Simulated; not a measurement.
# B24HN23: single-point calculation (part 2 of 2)

B24HN23 (defect cell, 48 atoms in the cell); DFT PBE, scalar-relativistic, plane waves, PAW, spin-polarised; cutoff 420 eV, 2×2×2 k-mesh, Gaussian smearing of 0.05 eV, collinear spins. The structure derives from a Materials Project entry.

**Output, continued**
```
--- Forces (eV/Å), atoms counted from 1 ---
  atom   1  B      0.00404010    -0.00219517     0.00107261
  atom   2  B     -0.00512392    -0.00356106    -0.00050755
  atom   3  B      0.01421585    -0.00890206    -0.00200852
  atom   4  B      0.00233316    -0.00301209     0.00063778
  atom   5  B      0.00590650     0.00451616     0.00076341
  atom   6  B     -0.00244921     0.00160774     0.00301648
  atom   7  B      0.00044344     0.00601365    -0.00397427
  atom   8  B      0.00369394    -0.00190720    -0.00513976
  atom   9  B      0.00043402    -0.00216787     0.00030372
  atom  10  B     -0.00260797     0.00374636    -0.00116363
  atom  11  B      0.00250780     0.00417242     0.00004830
  atom  12  B     -0.00789654     0.01012396     0.01315451
  atom  13  B     -0.00221230     0.00178238     0.00153941
  atom  14  B     -0.00332713     0.00282367     0.00229005
  atom  15  B     -0.00639892    -0.00437289    -0.00305720
  atom  16  B     -0.00544204    -0.00541040    -0.00180270
  atom  17  B     -0.00301021    -0.00483567    -0.00150819
  atom  18  B      0.00254596    -0.00026989    -0.00311955
  atom  19  B     -0.00122080    -0.01385214     0.02410382
  atom  20  B     -0.00256999     0.00630310    -0.00694567
  atom  21  B      0.00379124     0.00125852     0.00348368
  atom  22  B     -0.00012956     0.00174347    -0.00235297
  atom  23  B     -0.00833022     0.00394279    -0.00348378
  atom  24  B     -0.00731615    -0.00110914     0.00095627
  atom  25  H     -0.00734471     0.00022602    -0.01274713
  atom  26  N      0.00928393     0.00350825    -0.00825720
  atom  27  N      0.01575384     0.00458646     0.00205888
  atom  28  N     -0.02630765     0.01491785    -0.00014252
  atom  29  N      0.00415948    -0.00346635    -0.00866793
  atom  30  N     -0.00231970     0.00401488    -0.00386185
  atom  31  N     -0.00179949     0.00315784     0.00251675
  atom  32  N      0.00093312     0.00263803    -0.00467035
  atom  33  N     -0.00335270    -0.00552823    -0.00463641
  atom  34  N      0.02081606     0.00904832     0.00381455
  atom  35  N     -0.00102078    -0.00061290    -0.00890140
  atom  36  N     -0.00181309    -0.00302415     0.00046543
  atom  37  N     -0.00491458    -0.00270453     0.00031913
  atom  38  N      0.00273993     0.00515232     0.00161297
  atom  39  N     -0.00381298    -0.00175741     0.00694324
  atom  40  N      0.00932436    -0.00802777     0.00541450
  atom  41  N     -0.00006502     0.00091520    -0.00271860
  atom  42  N      0.00974508    -0.01272271    -0.00048316
  atom  43  N     -0.00003443    -0.00969951     0.00754012
  atom  44  N     -0.00171755    -0.00182667    -0.00111533
  atom  45  N     -0.00069074    -0.00293006    -0.00156288
  atom  46  N     -0.00216750     0.00527926     0.00535963
  atom  47  N      0.00070905    -0.00275872     0.00173468
  atom  48  N      0.00202075     0.00517824     0.00368182
  max |Σ_I F_I| component: 3.19e-6 eV/Å
--- Band table (eV; the first three rows and the last of 16) ---
  k-point 0 ↑: bands = ["-12.2524", "-11.6758", "-10.9712", "-10.9120", "-10.8024", "-10.7948", "-10.7188", "-10.5581", "-10.2609", "-10.1713", "-9.7717", "-9.6585", "-9.6108", "-9.5362", "-9.5323", "-9.5210", "-9.5197", "-9.2196", "-8.8574", "-8.7478", "-8.4210", "-8.2932", "-8.2888", "-3.3346", "-3.0897", "-2.8199", "-2.2784", "-2.2689", "-2.2649", "-2.1988", "-2.0976", "-1.9624", "-1.9481", "-1.9455", "-1.9375", "-1.7881", "-1.7278", "-1.4851", "-1.4656", "-1.3423", "-1.2656", "-0.9355", "-0.7912", "0.1606", "0.1793", "0.2708", "0.3688", "0.5353", "0.5625", "0.6114", "1.0120", "1.0676", "1.1683", "1.3398", "1.4816", "1.5053", "1.5185", "1.5219", "1.5244", "1.5359", "1.5582", "1.6472", "1.7507", "1.7973", "1.8193", "1.8986", "1.9882", "2.0572", "2.1850", "2.3062", "2.6399", "2.7088", "2.7113", "2.8742", "3.4466", "3.5491", "3.5780", "3.6292", "3.7274", "3.7769", "3.8198", "3.8252", "3.8720", "3.9581", "4.0297", "4.0666", "4.3378", "4.3877", "4.6499", "5.0479", "5.2840", "5.5767", "5.6021", "5.8931", "9.2183", "9.8996", "9.9953", "10.2057", "10.7213", "10.8164", "11.2025", "11.4867", "11.5263", "11.5401", "11.7111", "11.7794", "11.7952", "11.8361", "12.0034", "12.0362", "12.5716", "13.4397", "13.8049", "13.8713", "13.9462", "14.0421", "14.1805", "14.2109", "14.2534", "14.3612", "15.0944", "15.3528", "15.5977", "15.6638", "15.6914", "15.9443", "16.0317", "16.0651", "16.1319", "16.2842", "16.2942", "16.3250", "16.3702", "16.4508", "16.7972", "17.0854", "17.1754", "17.2521", "17.3408", "17.4739", "17.8193", "17.8973", "17.9658"]
  k-point 1 ↑: bands = ["-11.9408", "-11.7730", "-11.3539", "-11.2260", "-10.6437", "-10.6260", "-10.5220", "-10.4476", "-10.4434", "-10.4344", "-10.4237", "-10.1103", "-9.2191", "-9.2004", "-9.0245", "-8.9346", "-8.9125", "-8.8831", "-8.8766", "-8.8685", "-8.8013", "-8.5955", "-8.5918", "-3.3335", "-3.2199", "-3.2091", "-3.1500", "-3.1063", "-2.9114", "-2.7876", "-2.6495", "-2.3581", "-1.9031", "-1.8828", "-1.7095", "-1.3021", "-0.5431", "-0.4786", "-0.3320", "-0.2586", "-0.1420", "-0.1321", "-0.0481", "0.0364", "0.0770", "0.1160", "0.1351", "0.1410", "0.1441", "0.2013", "0.2331", "0.5909", "0.7275", "1.3144", "1.5303", "1.5895", "1.5973", "1.6061", "1.6361", "1.7583", "1.7645", "1.7716", "1.7784", "1.8169", "2.2241", "2.3382", "2.3662", "2.3799", "2.4159", "2.4776", "2.5133", "2.5213", "2.6178", "2.6559", "2.7625", "2.8626", "2.8738", "3.0234", "3.3099", "3.4999", "3.5874", "3.6093", "3.6304", "3.9742", "4.4355", "4.5338", "4.5971", "4.7516", "4.7877", "5.0512", "5.2722", "5.3601", "5.3822", "5.8707", "9.1279", "9.9833", "10.0844", "10.1344", "10.3179", "10.3551", "10.5562", "10.9933", "11.1858", "11.2610", "11.4681", "11.5654", "11.6654", "11.9544", "12.3621", "12.6752", "13.2330", "13.4492", "13.6309", "13.6591", "13.6674", "13.7237", "13.8671", "14.9226", "15.0709", "15.5775", "15.6495", "15.6753", "15.8563", "16.1410", "16.5140", "16.6549", "16.7431", "16.7857", "16.8936", "16.9481", "16.9736", "17.0812", "17.0890", "17.1284", "17.1454", "17.2157", "17.2620", "17.2703", "17.2969", "17.3406", "17.4790", "17.5823", "17.6950"]
  k-point 2 ↑: bands = ["-11.9275", "-11.8270", "-11.5028", "-11.4479", "-10.4867", "-10.4409", "-10.4353", "-10.2563", "-10.1123", "-10.0944", "-10.0937", "-9.9306", "-9.8245", "-9.6063", "-9.5189", "-9.4252", "-8.9308", "-8.8850", "-8.8178", "-8.6987", "-8.6750", "-8.6737", "-8.6508", "-3.1046", "-2.6301", "-2.5449", "-2.4868", "-2.4701", "-2.4270", "-2.3969", "-2.3343", "-2.2485", "-1.9732", "-1.9520", "-1.6693", "-1.5000", "-0.9857", "-0.8966", "-0.7977", "-0.7813", "-0.7417", "-0.7338", "-0.6029", "-0.5020", "-0.4575", "-0.3381", "-0.2116", "-0.2079", "-0.1909", "-0.1768", "-0.1336", "0.3549", "0.5078", "1.2906", "1.6759", "1.7349", "1.7882", "1.8117", "1.8410", "1.8678", "1.8900", "1.9539", "2.0732", "2.0917", "2.1247", "2.1847", "2.1927", "2.1983", "2.2232", "2.4603", "2.6268", "2.7542", "2.8269", "3.0763", "3.1982", "3.2146", "3.4667", "3.6202", "3.7276", "3.7388", "3.7866", "3.7996", "3.8943", "4.0000", "4.3280", "4.3717", "4.3926", "4.4561", "4.5191", "5.0152", "5.3419", "5.3562", "5.3769", "5.9949", "9.1984", "10.3395", "10.3785", "10.5235", "10.8193", "10.9382", "11.0092", "11.0862", "11.1521", "11.2831", "11.6330", "11.7853", "12.3049", "12.3783", "12.5965", "12.6094", "12.7274", "12.9670", "13.1102", "13.2715", "13.3924", "13.4441", "13.5019", "14.7491", "14.7930", "14.9022", "14.9960", "15.1315", "15.2365", "15.4033", "15.5701", "15.6405", "15.7618", "15.9310", "15.9489", "16.0131", "16.4893", "16.6851", "16.8856", "16.9110", "16.9699", "17.0422", "17.1826", "17.3093", "17.3990", "17.5085", "17.5624", "17.5793", "17.6041"]
  k-point 7 ↓: bands = ["-11.7613", "-11.5693", "-11.5611", "-11.4659", "-10.7888", "-10.7755", "-10.7023", "-10.5165", "-10.2765", "-10.2731", "-10.2221", "-10.0101", "-9.1596", "-9.1331", "-9.0319", "-9.0044", "-8.9996", "-8.9194", "-8.8541", "-8.8153", "-8.7822", "-8.6168", "-8.6038", "-3.3833", "-3.3005", "-3.1395", "-3.0605", "-3.0087", "-2.8764", "-2.8760", "-2.6589", "-2.3994", "-1.9074", "-1.9006", "-1.7185", "-1.2317", "-0.3857", "-0.2705", "-0.1867", "-0.1810", "-0.0356", "0.0616", "0.0944", "0.1348", "0.1680", "0.1717", "0.1754", "0.1830", "0.1906", "0.4254", "0.6525", "0.6952", "0.7540", "0.9016", "0.9783", "1.0709", "1.1197", "1.1831", "1.3218", "1.3621", "1.5616", "1.6108", "1.6458", "1.6938", "1.7555", "1.7828", "1.7879", "1.7991", "1.8738", "2.2508", "2.4160", "2.5973", "2.8933", "2.9041", "3.3442", "3.5380", "3.6034", "3.6108", "3.9082", "3.9187", "3.9962", "4.0050", "4.0540", "4.1713", "4.3781", "4.4780", "4.5751", "4.7313", "4.9379", "4.9612", "4.9895", "5.1312", "5.1697", "5.9279", "9.0628", "9.9731", "10.1464", "10.2228", "10.3593", "10.3909", "10.5533", "11.0931", "11.2137", "11.3086", "11.4866", "11.5100", "11.6294", "11.8711", "13.3434", "13.6687", "13.7886", "13.8600", "13.9397", "14.1244", "14.1690", "14.2135", "14.2413", "14.2563", "14.3148", "14.4909", "14.5743", "14.6345", "14.8156", "14.9989", "15.2977", "15.3806", "15.7217", "16.4555", "16.7929", "16.8770", "17.0352", "17.1570", "17.1763", "17.2264", "17.2826", "17.4158", "17.4793", "17.5376", "17.5576", "17.6436", "17.7359", "17.7765", "17.8615"]
--- Löwdin populations: 48 sites ---
  site symbol       q [e]    m [muB]
     0      B      2.6207     0.0000
     1      B      2.6072     0.0000
     2      B      2.6063     0.0000
     3      B      2.6227     0.0000
     4      B      2.6134     0.0000
     5      B      2.6229    -0.0000
     6      B      2.6088     0.0000
     7      B      2.6234     0.0000
     8      B      2.5974     0.0000
     9      B      2.6235     0.0000
    10      B      2.6262     0.0000
    11      B      2.7610    -0.0000
    12      B      2.6223     0.0000
    13      B      2.6093     0.0000
    14      B      2.6066     0.0000
    15      B      2.6253     0.0000
    16      B      2.7575    -0.0000
    17      B      2.6202     0.0000
    18      B      2.7761    -0.0000
    19      B      2.6303    -0.0000
    20      B      2.6153     0.0000
    21      B      2.6219    -0.0000
    22      B      2.6214     0.0000
    23      B      2.6024     0.0000
    24      H      0.9636    -0.0000
    25      N      5.3366     0.0000
    26      N      5.3357    -0.0000
    27      N      5.3215    -0.0000
    28      N      5.3371     0.0000
    29      N      5.3207    -0.0000
    30      N      5.3361     0.0000
    31      N      5.3169    -0.0000
    32      N      5.3377    -0.0000
    33      N      5.3187     0.0000
    34      N      5.3113    -0.0000
    35      N      5.3374    -0.0000
    36      N      5.3216    -0.0000
    37      N      5.3350    -0.0000
    38      N      5.3378    -0.0000
    39      N      5.3236    -0.0000
    40      N      5.3386    -0.0000
    41      N      5.3255    -0.0000
    42      N      5.3373     0.0000
    43      N      5.3278    -0.0000
    44      N      5.3386    -0.0000
    45      N      5.3129    -0.0000
    46      N      5.3193    -0.0000
    47      N      5.3357    -0.0000
  spilling = 0.006545 (of n_electrons = 188.000000)
--- Bader charges: 48 sites ---
  site symbol  charge [e]  shift [e]    m [muB]
     0      B      2.2176     0.0005     0.0000
     1      B      2.2121     0.0005     0.0000
     2      B      2.2139     0.0005     0.0000
     3      B      2.2168     0.0005     0.0000
     4      B      2.2159     0.0005     0.0000
     5      B      2.2163     0.0005     0.0000
     6      B      2.1969     0.0005     0.0000
     7      B      2.2162     0.0005     0.0000
     8      B      2.2247     0.0005     0.0000
     9      B      2.2171     0.0005     0.0000
    10      B      2.2153     0.0005     0.0000
    11      B      1.4832     0.0005     0.0000
    12      B      2.2168     0.0005     0.0000
    13      B      2.2128     0.0005     0.0000
    14      B      2.2112     0.0005     0.0000
    15      B      2.2161     0.0005     0.0000
    16      B      1.4923     0.0005     0.0000
    17      B      2.2179     0.0005     0.0000
    18      B      2.0900     0.0005     0.0000
    19      B      2.2136     0.0005     0.0000
    20      B      2.2154     0.0005     0.0000
    21      B      2.2174     0.0005     0.0000
    22      B      2.2171     0.0005     0.0000
    23      B      2.1942     0.0005     0.0000
    24      H     -0.6484     0.0002     0.0000
    25      N     -2.2206     0.0005     0.0000
    26      N     -2.2243     0.0005     0.0000
    27      N     -2.2167     0.0005     0.0000
    28      N     -2.2210     0.0005     0.0000
    29      N     -2.2019     0.0005     0.0000
    30      N     -2.2184     0.0005     0.0000
    31      N     -2.1719     0.0005     0.0000
    32      N     -2.2241     0.0005     0.0000
    33      N     -2.2169     0.0005     0.0000
    34      N     -2.2234     0.0006     0.0000
    35      N     -2.2241     0.0005     0.0000
    36      N     -2.2010     0.0005     0.0000
    37      N     -2.2246     0.0005     0.0000
    38      N     -2.2238     0.0005     0.0000
    39      N     -2.2104     0.0005     0.0000
    40      N     -2.2241     0.0005     0.0000
    41      N     -2.2098     0.0005     0.0000
    42      N     -2.2208     0.0005     0.0000
    43      N     -2.1972     0.0005     0.0000
    44      N     -2.2245     0.0005     0.0000
    45      N     -2.2195     0.0006     0.0000
    46      N     -2.1675     0.0005     0.0000
    47      N     -2.2259     0.0005     0.0000
  estimated error of the sums over rays = 5.4e-4 e
```

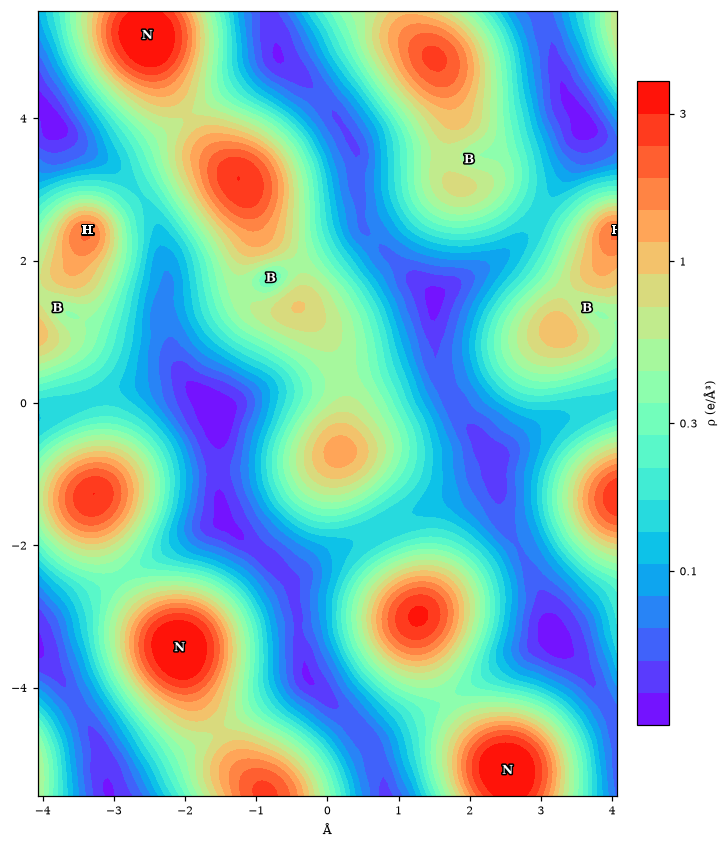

*Valence pseudo-density on the (011) plane of the calculation cell.*

The section cuts through B, H and N sites. B–H (1.17 Å): the density is about 1.3 e/Å³ at the midpoint. Away from the nuclei the density in this plane falls to 0.03 e/Å³ at its lowest. The plotted fields are those of the smooth pseudo-waves, so they aren't physical inside the PAW spheres.

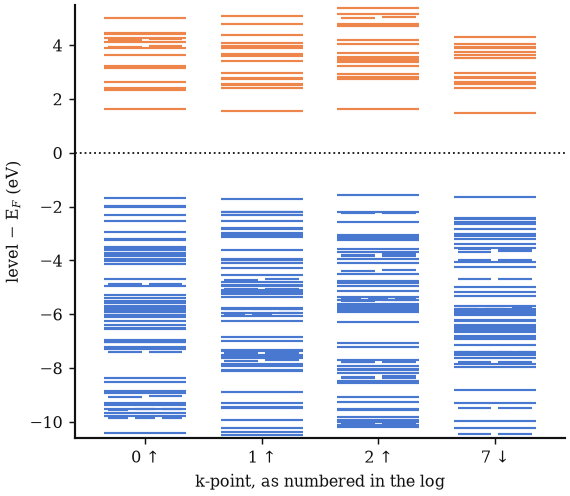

*Kohn–Sham levels near the Fermi level (dotted) at the few k-points that the log prints; levels within 0.02 eV of each other stand side by side.*

Among these points the highest filled and lowest empty levels are 3.07 eV apart; the gap on the full mesh, 2.94 eV, has an edge at a point that isn't printed.

**Summary**

- outcome: converged
- electrons treated: 188
- free energy: −12641.8314 eV
- Fermi energy: 7.578 eV
- gap on the k-point mesh: 2.94 eV
- net moment of the cell: 0.00 μB
- integrated absolute moment: 0.00 μB
- largest force (length of the vector): 0.030 eV/Å
- hardware: 4 threads of Arm Neoverse V1, 24 GiB of memory available, shared host
- wall time: 2.8 min (CPU time 11 min)
- peak memory: 1.8 GiB

**Notes**

Warnings of the run: starting moments were lost or changed.
